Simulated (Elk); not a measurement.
**A series of single points on Ca**

System: Ca (Fm-3m, 1 atom in the cell).
Method: Kohn-Sham DFT of a periodic cell, PBEsol, APW+lo converged, no spin polarisation (Elk 11.2.3 (patched build)).

The 7 runs differ only in the geometry, by an even scaling of the cell at fixed fractional positions. The structure derives from an entry of the Crystallography Open Database.

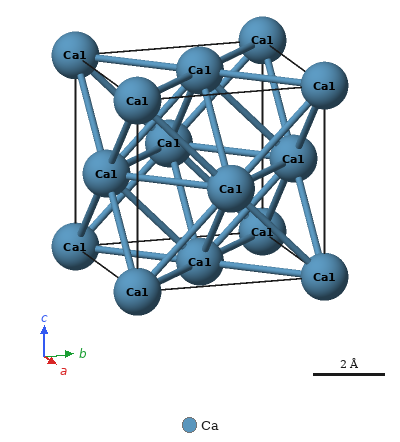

Figure 1. The structure of run 4 (ball-and-stick view of the cell 4 times as large as that of the calculation, set on its symmetry axes, seen slightly off an axis; atoms are numbered from 1 in the order of the input). An atom can appear more than once, as a periodic image.

**Input of run 4**
```
tasks
  0

xctype
  22

rgkmax
  10.0

gmaxvr
  20.0

lmaxapw
  10

lmaxo
  8

nrmtscf
  1.5

nxlo
  2

lorbcnd
  .true.

nempty
  8

epspot
  1e-06

epsengy
  1e-05

maxscl
  120

stype
  3

swidth
  0.001837466

tforce
  .true.

sppath
  './'

avec
  0.00000000000 5.28027273743 5.28027273743
  5.28027273743 0.00000000000 5.28027273743
  5.28027273743 5.28027273743 0.00000000000

atoms
  1
  'Ca.in'
  1
  0.0000000000 0.0000000000 0.0000000000   0.000 0.000 0.000

ngridk
  8 8 8
```

Command:
```bash
OMP_NUM_THREADS=2 elk
```

Run 3 differs from it as follows:
```diff
-  0.00000000000 5.28027273743 5.28027273743
-  5.28027273743 0.00000000000 5.28027273743
-  5.28027273743 5.28027273743 0.00000000000
+  0.00000000000 5.24483359755 5.24483359755
+  5.24483359755 0.00000000000 5.24483359755
+  5.24483359755 5.24483359755 0.00000000000
```

**Results, with one run withheld**

```tsv
run	volume per atom (Å³)	free energy per atom, from the lowest run given (meV)
1	41.014	0.00
2	41.886	2.09
3	42.759	?
4	43.632	11.59
5	44.504	18.69
6	45.377	27.18
7	46.250	36.94
```

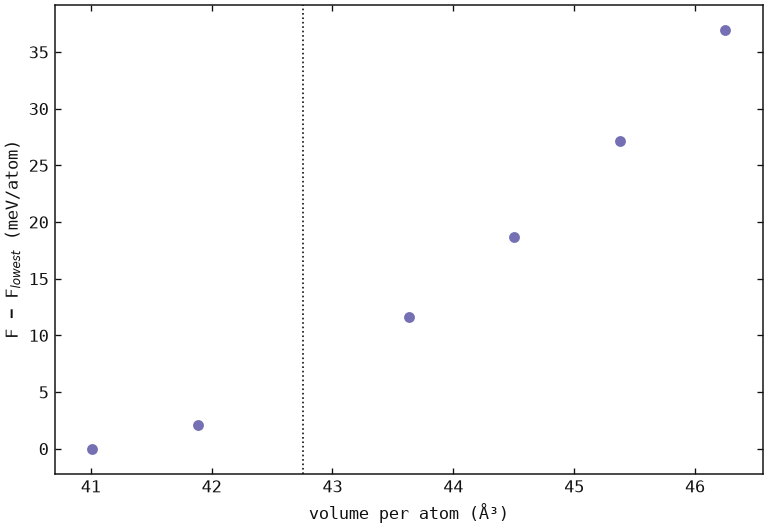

Figure 2. Free energy per atom of the runs given; the dotted line marks run 3.

Estimate the energy of run 3 from the others.

A cubic polynomial in V^(−2/3) (the Birch–Murnaghan form), fitted to the 6 runs given, misses them by under 0.01 meV per atom. With x = V^(−2/3) − 0.08059 Å⁻², it reads F = 12.165 − 6060.4 x + 7.4876e+05 x² − 3.0577e+06 x³ (meV per atom). At run 3 it gives 6.01 meV per atom, and the run itself gives 6.00. The fit has no minimum inside this range.

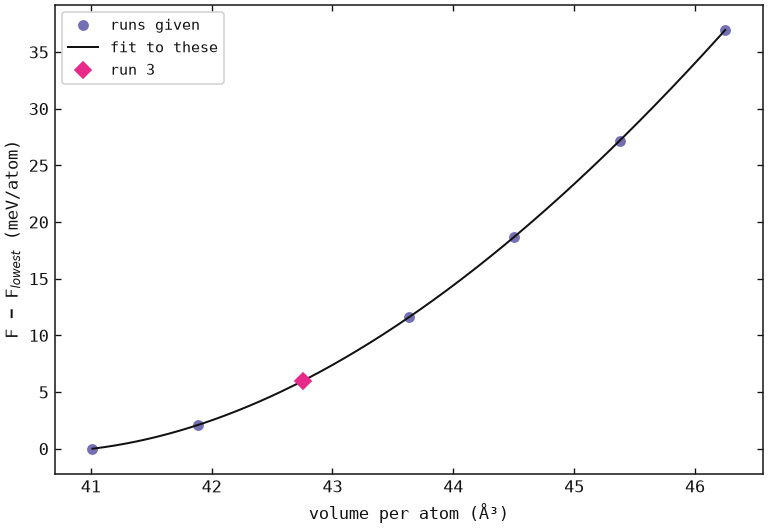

Figure 3. The fit and the withheld run.

**End of the output (run 3)**
```
[...]
 Madelung                    :     -810.71227338976
 xc potential                :     -46.071258894705
 exchange                    :     -34.310894192454
 correlation                 :    -0.93799626096673
 electron entropic           :    -0.43348002871427E-03
 total energy                :     -679.54984794619



Charges :
 core                        :    10.00000000
 valence                     :    10.00000000
 interstitial                :    1.909829974
 muffin-tins (core leakage)
  species : 1 (Ca)
   atom 1                    :    18.09017003     ( -0.7292386197E-06)
 total in muffin-tins        :    18.09017003
 total calculated charge     :    20.00000164
 total charge                :    20.00000000
 error                       :   0.1643039838E-05

┌──────────────────────────────┐
│ Self-consistent loop stopped │
└──────────────────────────────┘

Wrote STATE.OUT

Warning : forces can be off the total's slope at a low rgkmax or by a GGA

Forces :
 species :    1 (Ca)
  atom :    1
   Hellmann-Feynman          :    -0.00000000    0.00000000   -0.00000000
   IBS                       :     0.00000000   -0.00000000    0.00000000
   total force               :     0.00000000    0.00000000    0.00000000
   total magnitude           :     0.00000000
```

The program warns: forces can be off the total's slope: 2 to 8 per cent in diamond at rgkmax 7 and under, 4e-4 Ha/bohr in iron by PBE: check them with a larger rgkmax.

Run times: 7 timed runs behind this (PBEsol equation of state) took 16 to 18 s of wall time each (median 16 s), on 2 threads of Arm Neoverse V1. The hosts were shared, so the times are rough.
